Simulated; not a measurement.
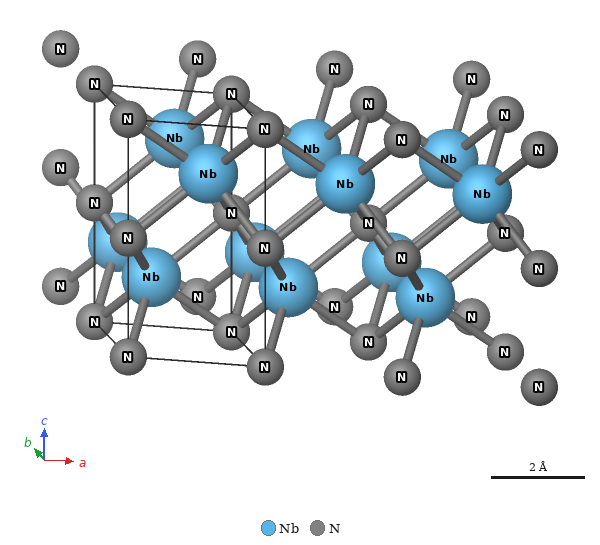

The structure as given in the input (ball-and-stick view of the cell of the calculation, repeated 3 × 2 × 1, seen slightly off an axis). Near neighbours in the crystal (not all of them lie inside the picture): Nb has 6 N at 2.23 Å; N has 6 Nb at 2.23 Å.

**NbN: geometry relaxation (part 1 of 2)**

NbN (P6₃/mmc, 4 atoms in the cell), computed with DFT PBE, scalar-relativistic, plane waves, PAW, no spin polarisation.

The structure was made by swapping elements on the sites of another compound; it need not be a known phase. It belongs to a series of runs on one base structure; here: Zr -> Nb on all its sites, cell and atoms relaxed.

## Input
```yaml
crystal:
  lattice:
    - [3.0973891046, 0.0, 0.0]
    - [-1.5486945523, 2.68241765, 0.0]
    - [0.0, 0.0, 5.3300775549]
  atoms:
    - { symbol: Nb, position: [0.3333333333, 0.6666666667, 0.25] }
    - { symbol: Nb, position: [0.6666666667, 0.3333333333, 0.75] }
    - { symbol: "N", position: [0.0, 0.0, 0.0] }
    - { symbol: "N", position: [0.0, 0.0, 0.5] }
basis:
  ecutwfc: 420
kpoints:
  mp_grid: { grid: [6, 6, 4] }
hamiltonian:
  xc: pbe
scf:
  occupations: { method: gaussian, width: 0.1 }
output:
  forces: true
  stress: true
  eigenvalues: true
relax:
  adjacent_minimum: "off"
  f_tol: 0.05
  max_steps: 60
  cell: { stress_tol: 0.5 }
```

Run on 1 thread of Intel Xeon @ 2.50GHz (Skylake/Cascade Lake), 32 GiB of memory available, shared host.

Command:
```bash
dft run input.yaml --threads 1 --pin off --max-ram 2560MiB --backend cpu --events-out ev --progress --plain --runs-dir out
```

## Output
```
Engine: dft, x86_64-unknown-linux-gnu
Pseudopotentials: kind: paw
Pseudopotential: Nb, paw, valence charge 13, recommended cutoff 420 eV (normal), Nb.paw
Pseudopotential: N, paw, valence charge 5, recommended cutoff 420 eV (normal), N.paw
Functional definition: PBE
  parameter kappa = 0.804
  parameter beta = 0.06672455060314922
  exchange = pbe_x(kappa = kappa, mu = beta*pi^2/3)
  correlation = pbe_c(beta = beta)
Crystal: 4 atoms, lattice volume = 44.285 Å³
Basis set: ecut = 420 eV, 881 PW (Γ), exchange–correlation on 48×48×72 points (8 copies of the dense FFT grid, shifted against one another)
Bands: 22, of which v1, the nominal top of the filled ones, is band 18 counted from 1 (17 counted from 0)
Symmetry: 24 space group operations
Space group: P63/mmc (ITA 194), of the structure as read, at distance tolerance 3.5e-5 Å
k-points: 21 of 144
Non-local potential: Nb, projectors of the file, l = 0: 3, l = 1: 2, l = 2: 2, l = 3: 1
Non-local potential: N, projectors of the file, l = 0: 2, l = 1: 2, l = 2: 1
PAW form: soft (Blöchl's): semilocal exchange-correlation on the pseudo side does not see the compensation charge
PAW one-centre angular grid: Nb, 590 points (default); XC on 64 Gauss nodes
PAW one-centre angular grid: N, 110 points (default); XC on 64 Gauss nodes
Initial density: superposition of atomic densities (neutral atoms: chi_scale 0, normalization atom), corrected by the library's trained network
Initial wavefunctions: pseudopotential atomic-orbital guess
Functional: x = pbe(κ = 0.804, μ = 0.2195149727645171), c = pbe(β = 0.06672455060314922)
SCF iter   1: F=—  HF=-9876.786343 eV  |F-HF|=—  |Δ(HF+E_count)|=         —  Δρ=1.05e-2  dr2=2.70e-2  ethr=1.77e-3  ⟨swp⟩=5.0  Hψ=2005  notcnv=0
preconditioner: auto → Resta (q_TF=auto, 2.636 Å⁻¹)  ε∞=9.2  [insulator: Δε(μ)=0.125 eV  Ē_g=8.707 eV  σ=0.100 eV  W_gap=0.62  n_scr=22 (ndim 8)  ℏωp=25.0 eV  f_vac=0.000  D(μ)=0.70/eV (n_scr^D=2)  ε∞_Penn≈9.2]
SCF iter   2: F=—  HF=-9876.783682 eV  |F-HF|=—  |Δ(HF+E_count)|=   2.66e-3  Δρ=5.98e-3  dr2=8.52e-3  ethr=7.49e-5  ⟨swp⟩=1.0  Hψ=630  notcnv=0
SCF iter   3: F=—  HF=-9876.783365 eV  |F-HF|=—  |Δ(HF+E_count)|=   3.17e-4  Δρ=2.30e-3  dr2=2.43e-3  ethr=2.37e-5  ⟨swp⟩=2.0  Hψ=654  notcnv=0
SCF iter   4: F=—  HF=-9876.782879 eV  |F-HF|=—  |Δ(HF+E_count)|=   4.86e-4  Δρ=4.48e-4  dr2=4.13e-5  ethr=6.74e-6  ⟨swp⟩=2.0  Hψ=650  notcnv=0
SCF iter   5: F=—  HF=-9876.782875 eV  |F-HF|=—  |Δ(HF+E_count)|=   3.89e-6  Δρ=5.13e-5  dr2=6.43e-7  ethr=1.15e-7  ⟨swp⟩=2.7  Hψ=810  notcnv=0
SCF iter   6: F=-9876.782875 eV  HF=-9876.782875 eV  |F-HF|=4.50e-9  |Δ(HF+E_count)|=   1.21e-7  Δρ=8.82e-6  dr2=1.75e-8  ethr=2.78e-10  ⟨swp⟩=5.7  Hψ=1952  notcnv=0
SCF 1 converged in 6 iterations: F = -9876.782875 eV  dr2 = 1.75e-8
  greatest PAW one-centre occupation: 0.998 electrons in one spin orbital (limit 2), on the Nb atom at site 1 (counted from 0), in its partial waves of l = 0
relax step   1: F+E_penalty+E_count = -9876.78287478 eV  Δ(F+E_penalty+E_count) = +0.000e0 eV  max|allowed force component| = 6.245e-17 eV/Å  Δτ_max = 0.0000 Å  P = -8.731 GPa  Ω = 44.285 Å³  (6 SCF iters, dr2 threshold 1.00e-7 eV, accepted)
Crystal: 4 atoms, lattice volume = 42.571 Å³
Basis set: ecut = 420 eV, 835 PW (Γ), exchange–correlation on 48×48×72 points (8 copies of the dense FFT grid, shifted against one another)
Initial density: handed on by an earlier stage of this run
Initial wavefunctions: those handed on with the density
iter 1 solved again at ethr=1.19e-4 eV; its pass at ethr=3.10e-3 eV (dr2=4.30e-2 eV) is discarded
SCF iter   1: F=—  HF=-9877.022605 eV  |F-HF|=—  |Δ(HF+E_count)|=         —  Δρ=1.18e-2  dr2=4.29e-2  ethr=1.19e-4  ⟨swp⟩=1.0  Hψ=3134  notcnv=0
preconditioner: auto → Kerker (q_TF=auto, 2.653 Å⁻¹)  [metal: Δε(μ)=0.032 eV  Ē_g=9.086 eV  σ=0.100 eV  W_gap=0.18  n_scr=10 (ndim 8)  ℏωp=25.5 eV  f_vac=0.000  D(μ)=2.05/eV (n_scr^D=22)]
SCF iter   2: F=—  HF=-9877.017730 eV  |F-HF|=—  |Δ(HF+E_count)|=   4.87e-3  Δρ=6.21e-3  dr2=1.28e-2  ethr=1.19e-4  ⟨swp⟩=2.0  Hψ=585  notcnv=0
SCF iter   3: F=—  HF=-9877.016451 eV  |F-HF|=—  |Δ(HF+E_count)|=   1.28e-3  Δρ=2.81e-3  dr2=2.88e-3  ethr=3.57e-5  ⟨swp⟩=1.7  Hψ=563  notcnv=0
SCF iter   4: F=—  HF=-9877.015884 eV  |F-HF|=—  |Δ(HF+E_count)|=   5.67e-4  Δρ=4.71e-4  dr2=3.99e-5  ethr=8.00e-6  ⟨swp⟩=2.1  Hψ=642  notcnv=0
SCF iter   5: F=—  HF=-9877.015787 eV  |F-HF|=—  |Δ(HF+E_count)|=   9.70e-5  Δρ=7.31e-5  dr2=1.61e-6  ethr=1.11e-7  ⟨swp⟩=2.4  Hψ=796  notcnv=0
SCF iter   6: F=-9877.015787 eV  HF=-9877.015788 eV  |F-HF|=8.44e-8  |Δ(HF+E_count)|=   1.72e-7  Δρ=1.72e-5  dr2=1.27e-7  ethr=1.11e-9  ⟨swp⟩=5.6  Hψ=1953  notcnv=0
SCF 2 converged in 6 iterations: F = -9877.015787 eV  dr2 = 1.27e-7
relax step   2: F+E_penalty+E_count = -9877.01578747 eV  Δ(F+E_penalty+E_count) = -2.329e-1 eV  max|allowed force component| = 7.401e-17 eV/Å  Δτ_max = 0.0000 Å  P = +2.906 GPa  Ω = 42.571 Å³  energy of the carried Pulay correction = +4.289e-3 eV  (6 SCF iters, dr2 threshold 4.00e-7 eV, accepted)
Crystal: 4 atoms, lattice volume = 42.995 Å³
iter 1 solved again at ethr=5.95e-6 eV; its pass at ethr=3.10e-3 eV (dr2=2.14e-3 eV) is discarded
SCF iter   1: F=—  HF=-9877.027018 eV  |F-HF|=—  |Δ(HF+E_count)|=         —  Δρ=2.65e-3  dr2=2.28e-3  ethr=5.95e-6  ⟨swp⟩=2.0  Hψ=2938  notcnv=0
preconditioner: auto → Kerker (q_TF=auto, 2.649 Å⁻¹)  [metal: Δε(μ)=0.045 eV  Ē_g=8.976 eV  σ=0.100 eV  W_gap=0.24  n_scr=10 (ndim 8)  ℏωp=25.3 eV  f_vac=0.000  D(μ)=2.02/eV (n_scr^D=22)]
SCF iter   2: F=—  HF=-9877.026714 eV  |F-HF|=—  |Δ(HF+E_count)|=   3.04e-4  Δρ=1.16e-3  dr2=3.78e-4  ethr=5.95e-6  ⟨swp⟩=2.0  Hψ=646  notcnv=0
SCF iter   3: F=—  HF=-9877.026631 eV  |F-HF|=—  |Δ(HF+E_count)|=   8.34e-5  Δρ=6.24e-4  dr2=1.23e-4  ethr=1.05e-6  ⟨swp⟩=1.0  Hψ=462  notcnv=0
SCF iter   4: F=—  HF=-9877.026624 eV  |F-HF|=—  |Δ(HF+E_count)|=   7.21e-6  Δρ=6.96e-5  dr2=1.04e-6  ethr=3.42e-7  ⟨swp⟩=2.4  Hψ=684  notcnv=0
SCF iter   5: F=-9877.026624 eV  HF=-9877.026624 eV  |F-HF|=4.34e-9  |Δ(HF+E_count)|=   2.60e-7  Δρ=8.79e-6  dr2=1.74e-8  ethr=1.11e-9  ⟨swp⟩=5.2  Hψ=1957  notcnv=0
SCF 3 converged in 5 iterations: F = -9877.026624 eV  dr2 = 1.74e-8
relax step   3: F+E_penalty+E_count = -9877.02662402 eV  Δ(F+E_penalty+E_count) = -1.084e-2 eV  max|allowed force component| = 1.850e-17 eV/Å  Δτ_max = 0.0000 Å  P = -0.379 GPa  Ω = 42.995 Å³  energy of the carried Pulay correction = +3.202e-3 eV  (5 SCF iters, dr2 threshold 4.00e-7 eV, accepted)
Basis set: ecut = 420 eV, 835 PW (Γ), exchange–correlation on 40×40×80 points (8 copies of the dense FFT grid, shifted against one another)
Initial wavefunctions: pseudopotential atomic-orbital guess (no wavefunctions were taken with the density)
iter 1 solved again at ethr=1.78e-8 eV; its pass at ethr=3.10e-3 eV (dr2=6.41e-6 eV) is discarded
SCF iter   1: F=—  HF=-9877.025981 eV  |F-HF|=—  |Δ(HF+E_count)|=         —  Δρ=3.17e-4  dr2=4.20e-6  ethr=1.78e-8  ⟨swp⟩=3.2  Hψ=3427  notcnv=0
preconditioner: auto → Kerker (q_TF=auto, 2.649 Å⁻¹)  [metal: Δε(μ)=0.041 eV  Ē_g=8.986 eV  σ=0.100 eV  W_gap=0.22  n_scr=10 (ndim 8)  ℏωp=25.3 eV  f_vac=0.000  D(μ)=2.02/eV (n_scr^D=22)]
SCF iter   2: F=—  HF=-9877.026029 eV  |F-HF|=—  |Δ(HF+E_count)|=   4.77e-5  Δρ=1.69e-4  dr2=1.20e-6  ethr=1.17e-8  ⟨swp⟩=2.4  Hψ=656  notcnv=0
SCF iter   3: F=—  HF=-9877.026037 eV  |F-HF|=—  |Δ(HF+E_count)|=   8.04e-6  Δρ=1.41e-5  dr2=5.87e-8  ethr=3.33e-9  ⟨swp⟩=2.0  Hψ=674  notcnv=0
SCF iter   4: F=-9877.026037 eV  HF=-9877.026037 eV  |F-HF|=1.95e-9  |Δ(HF+E_count)|=   5.81e-9  Δρ=3.73e-6  dr2=2.68e-9  ethr=1.11e-11  ⟨swp⟩=3.0  Hψ=1771  notcnv=0
SCF 4 converged in 4 iterations: F = -9877.026037 eV  dr2 = 2.68e-9
relax step   4: F+E_penalty+E_count = -9877.02603655 eV  Δ(F+E_penalty+E_count) = +5.875e-4 eV  max|allowed force component| = 3.701e-17 eV/Å  Δτ_max = 0.0000 Å  P = -0.427 GPa  Ω = 42.995 Å³  stress off target by 5.01e-1 GPa  SCF on the basis re-selected at this cell (its energy is not comparable with the rows above)  (4 SCF iters)
basis re-selected at this cell: Δ(F+E_penalty+E_count) = +5.875e-4 eV, ΔP = -0.048 GPa vs the last step (what re-selecting the basis moved, of the pressure what is left beyond the Pulay correction that the steps carried, after the strain that the cell walked since its last selection, with what the two solves' SCF thresholds leave and, on support functions, any second-order correction that the steps lacked; it is no measure of the basis error at this ecutwfc). The dense FFT grid was sized anew with the basis: this SCF ran on 20×20×40 points, the steps before it on 24×24×36, so part of this shift can come from that change (see relax.cell in the input reference). This SCF's stress stands 5.01e-1 GPa from its target on what of the cell is left free (relax.cell.stress_tol is 5.00e-1 GPa) and its largest allowed force component is 3.70e-17 eV/Å (relax.f_tol is 5.00e-2 eV/Å): not within both, so this SCF does not close the relaxation
Crystal: 4 atoms, lattice volume = 42.947 Å³
iter 1 solved again at ethr=7.03e-8 eV; its pass at ethr=3.10e-3 eV (dr2=2.53e-5 eV) is discarded
SCF iter   1: F=—  HF=-9877.026216 eV  |F-HF|=—  |Δ(HF+E_count)|=         —  Δρ=2.33e-4  dr2=2.13e-5  ethr=7.03e-8  ⟨swp⟩=2.0  Hψ=2574  notcnv=0
preconditioner: auto → Kerker (q_TF=auto, 2.649 Å⁻¹)  [metal: Δε(μ)=0.077 eV  Ē_g=9.011 eV  σ=0.100 eV  W_gap=0.36  n_scr=10 (ndim 8)  ℏωp=25.3 eV  f_vac=0.000  D(μ)=2.03/eV (n_scr^D=22)]
SCF iter   2: F=—  HF=-9877.026247 eV  |F-HF|=—  |Δ(HF+E_count)|=   3.04e-5  Δρ=6.87e-5  dr2=1.25e-6  ethr=5.92e-8  ⟨swp⟩=2.0  Hψ=659  notcnv=0
SCF iter   3: F=—  HF=-9877.026247 eV  |F-HF|=—  |Δ(HF+E_count)|=   6.38e-8  Δρ=4.14e-5  dr2=4.90e-7  ethr=1.11e-9  ⟨swp⟩=4.4  Hψ=1481  notcnv=0
SCF iter   4: F=-9877.026247 eV  HF=-9877.026247 eV  |F-HF|=1.87e-9  |Δ(HF+E_count)|=   5.39e-9  Δρ=5.38e-6  dr2=1.06e-8  ethr=1.11e-9  ⟨swp⟩=4.8  Hψ=1677  notcnv=0
SCF 5 converged in 4 iterations: F = -9877.026247 eV  dr2 = 1.06e-8
relax step   5: F+E_penalty+E_count = -9877.02624696 eV  Δ(F+E_penalty+E_count) = -2.104e-4 eV  max|allowed force component| = 5.551e-17 eV/Å  Δτ_max = 0.0000 Å  P = -0.068 GPa  Ω = 42.947 Å³  energy of the carried Pulay correction = +1.255e-4 eV  (4 SCF iters, dr2 threshold 4.00e-7 eV, accepted)
iter 1 solved again at ethr=6.76e-9 eV; its pass at ethr=3.10e-3 eV (dr2=2.43e-6 eV) is discarded
SCF iter   1: F=—  HF=-9877.026162 eV  |F-HF|=—  |Δ(HF+E_count)|=         —  Δρ=5.96e-6  dr2=1.03e-8  ethr=6.76e-9  ⟨swp⟩=3.4  Hψ=3500  notcnv=0
preconditioner: auto → Kerker (q_TF=auto, 2.649 Å⁻¹)  [metal: Δε(μ)=0.077 eV  Ē_g=9.010 eV  σ=0.100 eV  W_gap=0.36  n_scr=10 (ndim 8)  ℏωp=25.3 eV  f_vac=0.000  D(μ)=2.03/eV (n_scr^D=22)]
SCF iter   2: F=—  HF=-9877.026197 eV  |F-HF|=—  |Δ(HF+E_count)|=   3.45e-5  Δρ=3.83e-6  dr2=4.72e-9  ethr=2.85e-11  ⟨swp⟩=2.0  Hψ=719  notcnv=0
SCF iter   3: F=-9877.026197 eV  HF=-9877.026197 eV  |F-HF|=1.13e-9  |Δ(HF+E_count)|=  5.11e-10  Δρ=1.78e-6  dr2=1.41e-9  ethr=1.11e-11  ⟨swp⟩=4.9  Hψ=1632  notcnv=0
SCF 6 converged in 3 iterations: F = -9877.026197 eV  dr2 = 1.41e-9
relax step   6: F+E_penalty+E_count = -9877.02619679 eV  Δ(F+E_penalty+E_count) = +5.017e-5 eV  max|allowed force component| = 5.551e-17 eV/Å  Δτ_max = 0.0000 Å  P = -0.071 GPa  Ω = 42.947 Å³  stress off target by 1.05e-1 GPa  SCF on the basis re-selected at this cell (its energy is not comparable with the rows above)  (3 SCF iters)
```

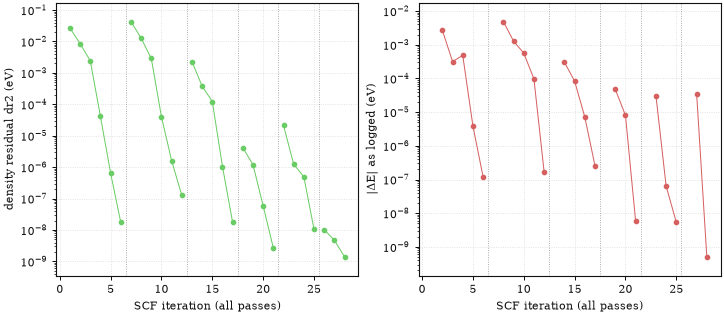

Convergence of the self-consistent field: density residual dr2 and size of the energy change against the SCF iteration. The dotted lines part the SCF passes of the relaxation: geometry steps, rejected trials and re-solves on a re-selected basis. The 6 passes take 3 to 6 iterations each, 28 in all.

The PBE cell relaxation behind this (4 atoms in its input) took 8.6 s on one thread of Intel Xeon Platinum 8175M (Skylake/Cascade Lake). The machine was shared, so the time is rough. The program was a development build.
